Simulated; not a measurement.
Geometry relaxation of PtSe$_{2}$

System: PtSe$_{2}$ (P-3m1, 3 atoms in the cell).
Method: DFT, PBE, dispersion d3bj, plane waves, PAW, no spin polarisation.

The structure derives from an entry of the Crystallography Open Database.

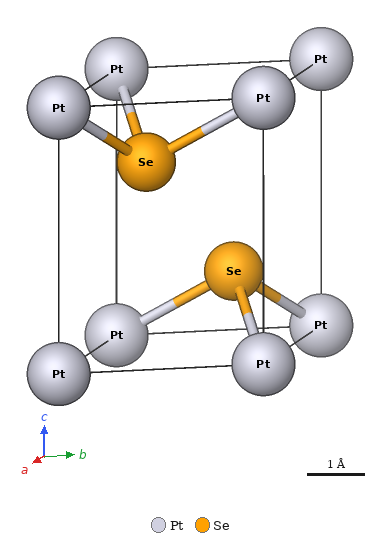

Figure 1. The structure as given in the input (ball-and-stick view of the cell of the calculation, seen slightly off an axis). Near neighbours in the crystal (not all of them lie inside the picture): Pt has 6 Se at 2.53 Å; Se has 3 Pt at 2.53 Å.

**Results in brief**

```csv
quantity,value
outcome,converged
space group (tolerance 0.01 Å),P-3m1 (164)
electrons treated,50
free energy,−23463.7619 eV
Fermi energy,13.542 eV
gap on the k-point mesh,none (metallic)
pressure,0.00 GPa
final volume,59.58 Å³
largest force (length of the vector) at the end,under 0.001 eV/Å
final cell,"a = 3.769 Å, b = 3.769 Å, c = 4.843 Å, α = 90.00°, β = 90.00°, γ = 120.00°"
hardware,"1 thread of Arm Neoverse V2, 24 GiB of memory available, shared host"
wall time,8.6 s
peak memory,0.36 GiB
```

Settings noted for this run: cell and atoms relaxed tightly for response. These settings are looser than, or depart from, a standard set-up, so the numbers are not reference values for this system. Results are sensitive to the k-point mesh. Spin–orbit coupling is left out, which matters for Pt.

**Input file**
```yaml
crystal:
  lattice:
    - [3.7677912855, 0.0, 0.0]
    - [-1.8838956428, 3.2630029694, 0.0]
    - [0.0, 0.0, 4.8441114761]
  atoms:
    - { symbol: Pt, position: [0.0, 0.0, 0.0] }
    - { symbol: Se, position: [0.3333333333, 0.6666666667, 0.2650448418] }
    - { symbol: Se, position: [0.6666666667, 0.3333333333, 0.7349551582] }
basis:
  ecutwfc: 420
kpoints:
  mp_grid: { grid: [6, 6, 4] }
hamiltonian:
  xc: pbe
  dispersion: d3bj
scf:
  occupations: { method: fermi_dirac, width: 0.15 }
output:
  forces: true
  stress: true
  eigenvalues: true
  write_density: true
  write_potential: true
  elf: true
  volumetric_format: npy
relax:
  adjacent_minimum: "off"
  f_tol: 0.001
  max_steps: 60
  cell: { stress_tol: 0.01 }
```

Run as:
```bash
dft run input.yaml --threads 1 --pin off --max-ram 2560MiB --backend cpu --events-out ev --progress --plain --runs-dir out
```

**Output**
```
band count auto-derived: 31 (N_el = 50.0; filled up to band 25; 30 by the electrons, moments and atoms)
Engine: dft, aarch64-unknown-linux-gnu
Pseudopotentials: kind: paw
Pseudopotential: Pt, paw, valence charge 18, recommended cutoff 420 eV (normal), Pt.paw
Pseudopotential: Se, paw, valence charge 16, recommended cutoff 420 eV (normal), Se.paw
Functional definition: PBE
  parameter kappa = 0.804
  parameter beta = 0.06672455060314922
  exchange = pbe_x(kappa = kappa, mu = beta*pi^2/3)
  correlation = pbe_c(beta = beta)
Crystal: 3 atoms, lattice volume = 59.555 Å³
Basis set: ecut = 420 eV, 1169 PW (Γ), exchange–correlation on 54×54×72 points (8 copies of the dense FFT grid, shifted against one another)
Bands: 31, of which v1, the nominal top of the filled ones, is band 25 counted from 1 (24 counted from 0)
Symmetry: 12 space group operations
Space group: P-3m1 (ITA 164), of the structure as read, at distance tolerance 3.9e-5 Å
k-points: 24 of 144
Non-local potential: Pt, projectors of the file, l = 0: 3, l = 1: 2, l = 2: 2, l = 3: 1
Non-local potential: Se, projectors of the file, l = 0: 2, l = 1: 2, l = 2: 3, l = 3: 1
PAW form: soft (Blöchl's): semilocal exchange-correlation on the pseudo side does not see the compensation charge
PAW one-centre angular grid: Pt, 590 points (default); XC on 64 Gauss nodes
PAW one-centre angular grid: Se, 590 points (default); XC on 64 Gauss nodes
Initial density: superposition of atomic densities (neutral atoms: chi_scale 0, normalization atom), corrected by the library's trained network
Initial wavefunctions: pseudopotential atomic-orbital guess
Functional: x = pbe(κ = 0.804, μ = 0.2195149727645171), c = pbe(β = 0.06672455060314922)
SCF iter   1: F=—  HF=-23463.759971 eV  |F-HF|=—  |Δ(HF+E_count)|=         —  Δρ=2.16e-3  dr2=1.89e-3  ethr=1.77e-3  ⟨swp⟩=5.2  Hψ=2832  notcnv=0
preconditioner: auto → LDOS  [metal: Δε(μ)=0.335 eV  Ē_g=10.764 eV  σ=0.150 eV  W_gap=0.44  n_scr=22 (ndim 8)  ℏωp=22.6 eV  f_vac=0.023  D(μ)=0.71/eV (n_scr^D=2)  β→1.0]
SCF iter   2: F=—  HF=-23463.762056 eV  |F-HF|=—  |Δ(HF+E_count)|=   2.09e-3  Δρ=9.59e-4  dr2=7.15e-4  ethr=3.78e-6  ⟨swp⟩=2.4  Hψ=1557  notcnv=0
SCF iter   3: F=—  HF=-23463.761891 eV  |F-HF|=—  |Δ(HF+E_count)|=   1.65e-4  Δρ=2.20e-4  dr2=2.68e-5  ethr=1.43e-6  ⟨swp⟩=2.0  Hψ=962  notcnv=0
SCF iter   4: F=—  HF=-23463.761881 eV  |F-HF|=—  |Δ(HF+E_count)|=   1.02e-5  Δρ=3.96e-5  dr2=1.08e-6  ethr=5.36e-8  ⟨swp⟩=2.0  Hψ=1325  notcnv=0
SCF iter   5: F=—  HF=-23463.761881 eV  |F-HF|=—  |Δ(HF+E_count)|=   5.19e-7  Δρ=1.45e-5  dr2=2.17e-7  ethr=2.16e-9  ⟨swp⟩=2.0  Hψ=1009  notcnv=0
SCF iter   6: F=-23463.761881 eV  HF=-23463.761881 eV  |F-HF|=5.42e-10  |Δ(HF+E_count)|=   1.00e-8  Δρ=3.00e-6  dr2=5.37e-9  ethr=2.00e-10  ⟨swp⟩=7.9  Hψ=4449  notcnv=0
SCF 1 converged in 6 iterations: F = -23463.761881 eV  dr2 = 5.37e-9
  greatest PAW one-centre occupation: 1.000 electrons in one spin orbital (limit 2), on the Pt atom at site 0 (counted from 0), in its partial waves of l = 0
relax step   1: F+E_penalty+E_count = -23463.76188116 eV  Δ(F+E_penalty+E_count) = +0.000e0 eV  max|allowed force component| = 3.841e-3 eV/Å  Δτ_max = 0.0000 Å  P = +0.070 GPa  Ω = 59.555 Å³  (6 SCF iters, dr2 threshold 1.00e-7 eV, accepted)
Crystal: 3 atoms, lattice volume = 59.621 Å³
Initial density: handed on by an earlier stage of this run
Initial wavefunctions: those handed on with the density
iter 1 solved again at ethr=5.71e-9 eV; its pass at ethr=3.10e-3 eV (dr2=2.85e-6 eV) is discarded
SCF iter   1: F=—  HF=-23463.761883 eV  |F-HF|=—  |Δ(HF+E_count)|=         —  Δρ=9.40e-5  dr2=3.87e-6  ethr=5.71e-9  ⟨swp⟩=3.0  Hψ=3492  notcnv=0
preconditioner: auto → LDOS  [metal: Δε(μ)=0.334 eV  Ē_g=10.758 eV  σ=0.150 eV  W_gap=0.44  n_scr=22 (ndim 8)  ℏωp=22.6 eV  f_vac=0.022  D(μ)=0.72/eV (n_scr^D=2)  β→1.0]
SCF iter   2: F=—  HF=-23463.761870 eV  |F-HF|=—  |Δ(HF+E_count)|=   1.25e-5  Δρ=4.23e-5  dr2=1.67e-6  ethr=5.71e-9  ⟨swp⟩=2.0  Hψ=1332  notcnv=0
SCF iter   3: F=—  HF=-23463.761870 eV  |F-HF|=—  |Δ(HF+E_count)|=   5.30e-7  Δρ=9.66e-6  dr2=9.93e-8  ethr=3.34e-9  ⟨swp⟩=3.0  Hψ=1475  notcnv=0
SCF iter   4: F=-23463.761870 eV  HF=-23463.761870 eV  |F-HF|=1.90e-9  |Δ(HF+E_count)|=   2.65e-8  Δρ=2.26e-6  dr2=3.54e-9  ethr=3.97e-11  ⟨swp⟩=7.6  Hψ=4289  notcnv=0
SCF 2 converged in 4 iterations: F = -23463.761870 eV  dr2 = 3.54e-9
relax step   2: F+E_penalty+E_count = -23463.76186954 eV  Δ(F+E_penalty+E_count) = +1.162e-5 eV  max|allowed force component| = 5.859e-4 eV/Å  Δτ_max = 0.0006 Å  P = -0.055 GPa  Ω = 59.621 Å³  energy of the carried Pulay correction = -1.366e-5 eV  (4 SCF iters, dr2 threshold 1.99e-8 eV, accepted)
Crystal: 3 atoms, lattice volume = 59.583 Å³
iter 1 solved again at ethr=2.07e-9 eV; its pass at ethr=3.10e-3 eV (dr2=1.03e-6 eV) is discarded
SCF iter   1: F=—  HF=-23463.761898 eV  |F-HF|=—  |Δ(HF+E_count)|=         —  Δρ=5.11e-5  dr2=1.05e-6  ethr=2.07e-9  ⟨swp⟩=2.1  Hψ=3281  notcnv=0
preconditioner: auto → LDOS  [metal: Δε(μ)=0.332 eV  Ē_g=10.761 eV  σ=0.150 eV  W_gap=0.44  n_scr=22 (ndim 8)  ℏωp=22.6 eV  f_vac=0.021  D(μ)=0.72/eV (n_scr^D=2)  β→1.0]
SCF iter   2: F=—  HF=-23463.761885 eV  |F-HF|=—  |Δ(HF+E_count)|=   1.24e-5  Δρ=2.71e-5  dr2=9.55e-7  ethr=2.07e-9  ⟨swp⟩=2.0  Hψ=1297  notcnv=0
SCF iter   3: F=—  HF=-23463.761885 eV  |F-HF|=—  |Δ(HF+E_count)|=   3.04e-7  Δρ=4.61e-6  dr2=2.00e-8  ethr=1.91e-9  ⟨swp⟩=2.0  Hψ=978  notcnv=0
SCF iter   4: F=-23463.761885 eV  HF=-23463.761885 eV  |F-HF|=1.09e-11  |Δ(HF+E_count)|=   3.00e-9  Δρ=9.09e-7  dr2=3.92e-10  ethr=2.24e-11  ⟨swp⟩=6.9  Hψ=3804  notcnv=0
SCF 3 converged in 4 iterations: F = -23463.761885 eV  dr2 = 3.92e-10
relax step   3: F+E_penalty+E_count = -23463.76188495 eV  Δ(F+E_penalty+E_count) = -1.541e-5 eV  max|allowed force component| = 3.348e-4 eV/Å  Δτ_max = 0.0006 Å  P = -0.002 GPa  Ω = 59.583 Å³  energy of the carried Pulay correction = -5.707e-6 eV  (4 SCF iters, dr2 threshold 1.12e-8 eV, accepted)
Initial wavefunctions: pseudopotential atomic-orbital guess (no wavefunctions were taken with the density)
iter 1 solved again at ethr=9.77e-8 eV; its pass at ethr=3.10e-3 eV (dr2=4.89e-5 eV) is discarded
SCF iter   1: F=—  HF=-23463.761905 eV  |F-HF|=—  |Δ(HF+E_count)|=         —  Δρ=1.37e-6  dr2=6.21e-10  ethr=9.77e-8  ⟨swp⟩=3.0  Hψ=4588  notcnv=0
eigensolver tolerance schedule: the retry pair's looser diagonalisation over-reported the residual by 78662.48 of it (diagonalisation noise at an unbounded share of the residual, at the tolerance the schedule requests for it); recorded, not acted on — ethr = c·dr2/N_el stays at c = 1.0e-1
SCF iter   2: F=—  HF=-23463.761890 eV  |F-HF|=—  |Δ(HF+E_count)|=   1.57e-5  Δρ=9.32e-7  dr2=5.89e-10  ethr=1.24e-12  ⟨swp⟩=3.4  Hψ=1958  notcnv=0
SCF iter   3: F=—  HF=-23463.761890 eV  |F-HF|=—  |Δ(HF+E_count)|=  1.89e-10  Δρ=2.20e-7  dr2=2.62e-11  ethr=1.18e-12  ⟨swp⟩=2.0  Hψ=1321  notcnv=0
SCF iter   4: F=—  HF=-23463.761890 eV  |F-HF|=—  |Δ(HF+E_count)|=    0.00e0  Δρ=5.44e-8  dr2=1.94e-12  ethr=1.00e-12  ⟨swp⟩=1.0  Hψ=744  notcnv=0
SCF iter   5: F=-23463.761890 eV  HF=-23463.761890 eV  |F-HF|=7.28e-12  |Δ(HF+E_count)|=  1.46e-11  Δρ=1.57e-8  dr2=3.63e-13  ethr=1.00e-12  ⟨swp⟩=5.0  Hψ=2789  notcnv=0
SCF 4 converged in 5 iterations: F = -23463.761890 eV  dr2 = 3.63e-13
relax step   4: F+E_penalty+E_count = -23463.76188971 eV  Δ(F+E_penalty+E_count) = -4.763e-6 eV  max|allowed force component| = 3.322e-4 eV/Å  Δτ_max = 0.0000 Å  P = -0.002 GPa  Ω = 59.583 Å³  stress off target by 5.11e-3 GPa  SCF on the basis re-selected at this cell (its energy is not comparable with the rows above)  (5 SCF iters)
```

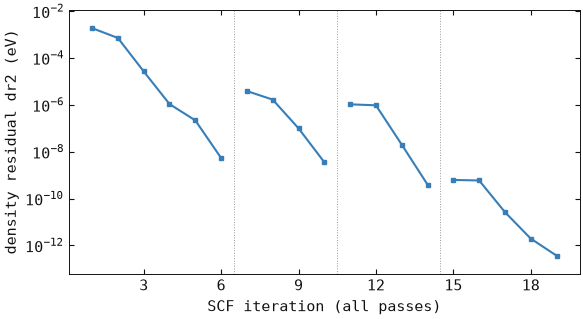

Figure 2. Convergence of the self-consistent field: density residual dr2 against the SCF iteration. The dotted lines part the SCF passes of the relaxation: geometry steps, rejected trials and re-solves on a re-selected basis. The passes take 6, 4, 4 and 5 iterations.

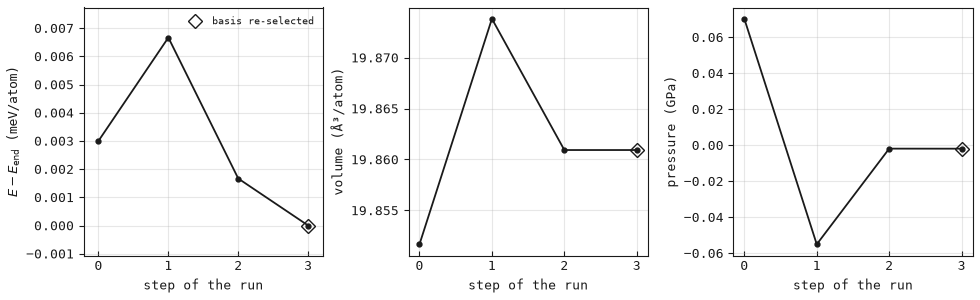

Figure 3. Progress of the relaxation, step by step (the first geometry is step 0 here and step 1 in the log). No atom moves by more than 0.005 Å relative to the cell. The space group stays P-3m1 (No. 164). After 2 geometry steps the energy has fallen by next to nothing (0.0 meV per atom). The largest force component goes from 0.0038 to 0.00033 eV/Å. The pressure goes from 0.07 to 0.00 GPa. A last SCF at the same geometry on a re-selected plane-wave basis shifts the energy by next to nothing (0.0 meV per atom).

```
basis re-selected at this cell: Δ(F+E_penalty+E_count) = -4.763e-6 eV, ΔP = -0.000 GPa vs the last step (what re-selecting the basis moved, of the pressure what is left beyond the Pulay correction that the steps carried, after the strain that the cell walked since its last selection, with what the two solves' SCF thresholds leave and, on support functions, any second-order correction that the steps lacked; it is no measure of the basis error at this ecutwfc). This SCF's stress stands 5.11e-3 GPa from its target on what of the cell is left free (relax.cell.stress_tol is 1.00e-2 GPa) and its largest allowed force component is 3.32e-4 eV/Å (relax.f_tol is 1.00e-3 eV/Å): within both
SCF converged after 5 iterations
Free energy (F): -23463.761890 eV
Harris-Foulkes:  -23463.761890 eV  (|F-HF|=7.28e-12)
Internal energy: -23463.705158 eV  (E = F + TS)
E sigma→0 (E₀):  -23463.733524 eV
Entropy (-TS):   -0.056732 eV (-18.911 meV/atom)
Fermi energy:    13.541699 eV
--- Per-component energies (eV) ---
  E_band       = -939.104979
  E_kinetic    = 874.564615
  E_local      = -6491.664736  (includes V_loc(G=0)·N_el)
  E_nonlocal   = -989.842347
  E_hartree    = 3010.872230
  E_xc         = -470.667043
  E_vxc        = -499.932654  (∫ρ·V_xc dr)
  E_paw        = -13278.264765  (= ΣΔE_a)
  E_vpaw       = 146.026689  (= ΣTr[D̂ρ^β])
  E_aug_tail   = -0.000998  (compensation charges beyond the density's cutoff)
  E_ewald      = -6117.236259
  E_disp       = -1.465855  (pairwise vdW)
  E_smearing   = -0.056732  (= −TS)
  E_closure    = -0.000000  (closes the sum)
  Σ components = -23463.761890   (vs F -23463.761890, Δ=0.00e0)
--- Forces (eV/Å), atoms counted from 1 ---
  atom   1  Pt    -0.00000000     0.00000000     0.00000000
  atom   2  Se     0.00000000     0.00000000    -0.00033225
  atom   3  Se    -0.00000000     0.00000000     0.00033225
  max |Σ_I F_I| component: 3.47e-18 eV/Å
--- Stress (GPa, compression-positive) ---
       -0.000348       0.000000       0.000000
        0.000000      -0.000348       0.000000
        0.000000       0.000000      -0.005112
  P = ⅓ Tr σ = -0.0019 GPa (-0.019 kbar)
--- Band table (eV; the first three rows and the last of 24) ---
  k-point 0: bands = ["-85.7186", "-39.9670", "-39.9670", "-39.8782", "-34.9556", "-34.9556", "-34.9529", "-34.9529", "-34.9480", "-34.9480", "-34.9428", "-34.9428", "-34.9421", "-34.9415", "-2.0571", "1.0043", "6.4823", "7.3917", "7.3917", "9.8246", "9.8246", "11.1276", "12.5907", "12.5907", "14.3490", "14.6857", "14.6857", "16.9828", "17.7060", "20.8999", "20.8999"]
  k-point 1: bands = ["-85.7186", "-39.9670", "-39.9670", "-39.8782", "-34.9551", "-34.9551", "-34.9532", "-34.9532", "-34.9473", "-34.9473", "-34.9437", "-34.9437", "-34.9423", "-34.9413", "-1.7613", "0.3378", "7.3887", "7.4404", "7.4404", "9.7955", "9.7955", "11.0693", "12.2032", "12.2032", "12.9710", "15.3027", "15.3027", "17.6051", "19.0140", "20.6391", "20.6391"]
  k-point 2: bands = ["-85.7186", "-39.9669", "-39.9669", "-39.8783", "-34.9545", "-34.9545", "-34.9535", "-34.9535", "-34.9458", "-34.9458", "-34.9454", "-34.9454", "-34.9424", "-34.9411", "-1.1351", "-0.5915", "7.4910", "7.4910", "8.5934", "9.7719", "9.7719", "10.6873", "11.8885", "11.8960", "11.8960", "15.9189", "15.9189", "18.5824", "20.1184", "20.2176", "20.2176"]
  k-point 23: bands = ["-85.7185", "-39.9730", "-39.9730", "-39.8776", "-34.9541", "-34.9541", "-34.9538", "-34.9537", "-34.9466", "-34.9459", "-34.9459", "-34.9454", "-34.9410", "-34.9410", "0.0161", "0.0161", "7.2024", "7.2024", "7.6499", "9.1855", "9.3178", "9.3178", "10.1678", "11.1345", "11.1345", "15.9107", "15.9107", "20.1748", "21.2002", "21.2002", "21.2226"]
--- Relaxed structure (3 steps of the walk, 3 accepted, 1 SCFs on fresh bases) ---
  F+E_penalty+E_count = -23463.76188971 eV   max|allowed force component| = 3.322e-4 eV/Å   (the final SCF, on the basis selected at the relaxed cell)
  cell:  # Å, volume = 59.5828 Å³
    - [3.7689941010607617, 2.887675725921856e-11, 3.5420121785271385e-20]
    - [-1.8844970505553889, 3.264044638217875, -1.5857625679598403e-31]
    - [4.5538355344811706e-20, 2.6291581717005134e-20, 4.84327550066307]
  atoms:
    - { symbol: Pt, position: [3.9667852348161696e-35, -3.509385037769025e-46, -7.460619474694644e-21] }
    - { symbol: Se, position: [0.33333333333333326, 0.6666666666666666, 0.26504317224328866] }
    - { symbol: Se, position: [0.6666666666666667, 0.33333333333333337, 0.7349568277567112] }
```

**Trajectory as extended XYZ (Å, eV, eV/Å), 4 frames, from step=1 to step=4**
```
3
Lattice="3.7678 0.0000 0.0000 -1.8839 3.2630 0.0000 0.0000 0.0000 4.8441" Properties=species:S:1:pos:R:3:forces:R:3 step=1 energy=-23463.76188 pressure_GPa=0.07
Pt    0.0000    0.0000    0.0000    0.0000   0.0000   0.0000
Se    0.0000    2.1753    1.2839    0.0000   0.0000   0.0038
Se    1.8839    1.0877    3.5602    0.0000   0.0000  -0.0038
3
Lattice="3.7699 0.0000 0.0000 -1.8850 3.2649 0.0000 0.0000 0.0000 4.8440" Properties=species:S:1:pos:R:3:forces:R:3 step=2 energy=-23463.76187 pressure_GPa=-0.06
Pt    0.0000    0.0000    0.0000    0.0000   0.0000   0.0000
Se    0.0000    2.1766    1.2833    0.0000   0.0000   0.0006
Se    1.8850    1.0883    3.5607    0.0000   0.0000  -0.0006
3
Lattice="3.7690 0.0000 0.0000 -1.8845 3.2640 0.0000 0.0000 0.0000 4.8433" Properties=species:S:1:pos:R:3:forces:R:3 step=3 energy=-23463.76188 pressure_GPa=-0.00
Pt    0.0000    0.0000    0.0000    0.0000   0.0000   0.0000
Se    0.0000    2.1760    1.2837    0.0000   0.0000  -0.0003
Se    1.8845    1.0880    3.5596    0.0000   0.0000   0.0003
3
Lattice="3.7690 0.0000 0.0000 -1.8845 3.2640 0.0000 0.0000 0.0000 4.8433" Properties=species:S:1:pos:R:3:forces:R:3 step=4 energy=-23463.76189 pressure_GPa=-0.00
Pt    0.0000    0.0000    0.0000    0.0000   0.0000   0.0000
Se    0.0000    2.1760    1.2837    0.0000   0.0000  -0.0003
Se    1.8845    1.0880    3.5596    0.0000   0.0000   0.0003
```
